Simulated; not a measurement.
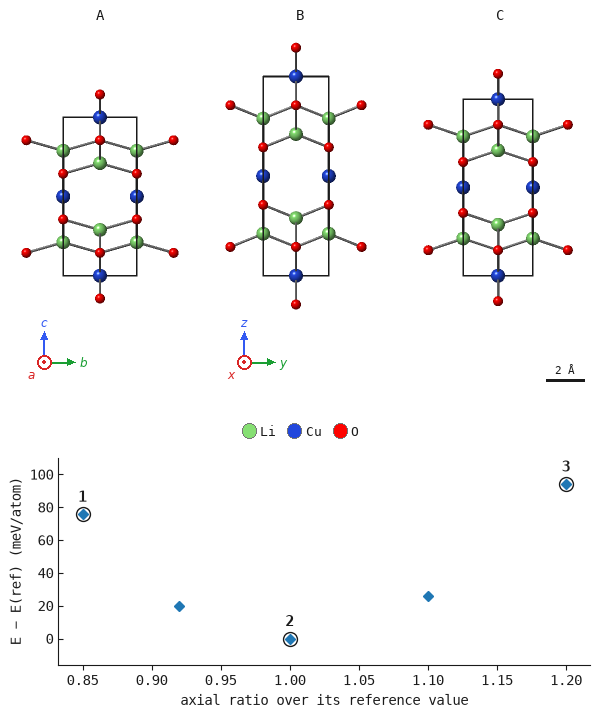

Crystalline Li$_{2}$CuO$_{2}$ (Immm): the ratio of the cell's length along z to its lengths across, counted as 1 for the reference, is changed at fixed volume (a c/a path), with the atoms kept at their fractional coordinates. x, y and z are the Cartesian axes of the input. The frames are shuffled; the numbered points of the plot belong to them. Style: ball-and-stick. Shown: the conventional cell (2 times the calculation's cell), repeated 1 × 1 × 1 with one cell outlined, along the a axis. Lengths and directions refer to the drawn axes.

Method: DFT PBE+U, scalar-relativistic, plane waves, PAW. Set-up: plane-wave cutoff 420 eV; k-point mesh 14 × 14 × 14; occupations gaussian; smearing width 0.05 eV; U Cu 4.0 eV; collinear spin. Energies (free energies at the smearing named) are counted from the relaxed crystal.

> Match the frames to the points.

Point 1 is frame A (the relative ratio 0.85, 75.7 meV/atom); 2 is frame C (the relative ratio 1.00, 0.0 meV/atom); 3 is frame B (the relative ratio 1.20, 94.1 meV/atom). Of the computed points the lowest is at the relative ratio 1.00, 0.0 meV/atom. The distortion keeps the space group Immm. At the relative ratio 1.20 the cell of the drawing goes a 2.904 → 2.733 Å, b 3.706 → 3.488 Å, c 9.372 → 10.583 Å.

Timing: 5 of the runs behind this (PBE+U single point; inputs of 5 atoms) took 2 to 3 min of wall time each (median 2.6 min), on one thread (processor not recorded). The program was a development build.
